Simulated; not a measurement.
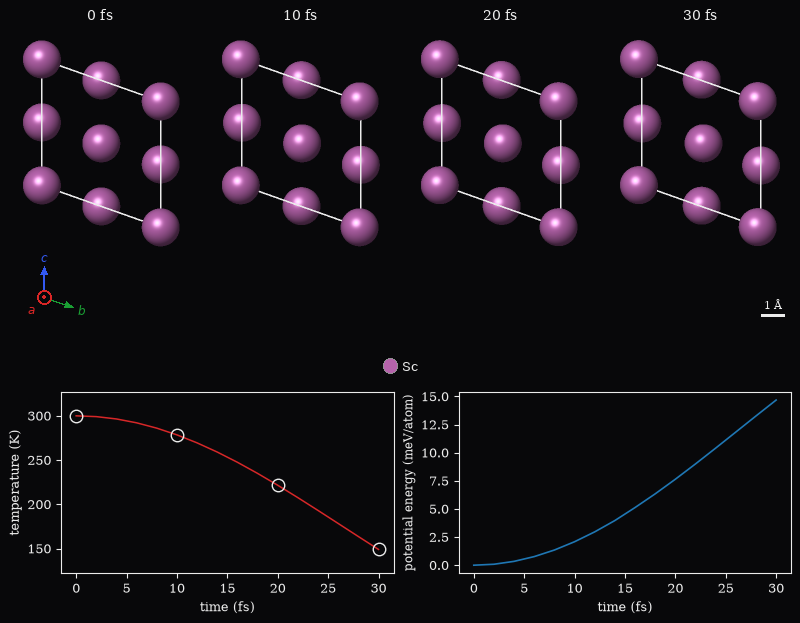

First-principles dynamics of a 4-atom cell of Sc (set up in Fm-3m), 30 fs long. Frames and the history of the run. The picture is a spheres-only view of the reduced simulation cell, seen along the a axis. Lengths and directions refer to the drawn axes.

These are results of an electronic-structure code, DFT, PBEsol, all-electron LAPW, scalar-relativistic, not measurements. Run with plane-wave cutoff 173 eV; k-point mesh 4 × 4 × 7; Fermi-Dirac smearing 0.08 eV; constant energy (NVE); velocities drawn for 300 K; time step 2 fs.

Q: What happens in this trajectory?

A: Over the second half the temperature averages 199 K (spread ±32 K). The potential energy still changes at the end, so equilibrium isn't shown. The potential energy in the second half lies on average 9.8 meV per atom above the first frame. The mean pressure there is −2.8 GPa. Root-mean-square distances from the starting positions over the second half, with the common drift of all atoms taken out: Sc 0.08 Å. The run lasts only 30 fs, too short to tell vibration from diffusion.

The run took 3.4 min on 2 threads of Intel(R) Xeon(R) 6975P-C (Granite Rapids) (shared host), peak memory 0.5 GiB.
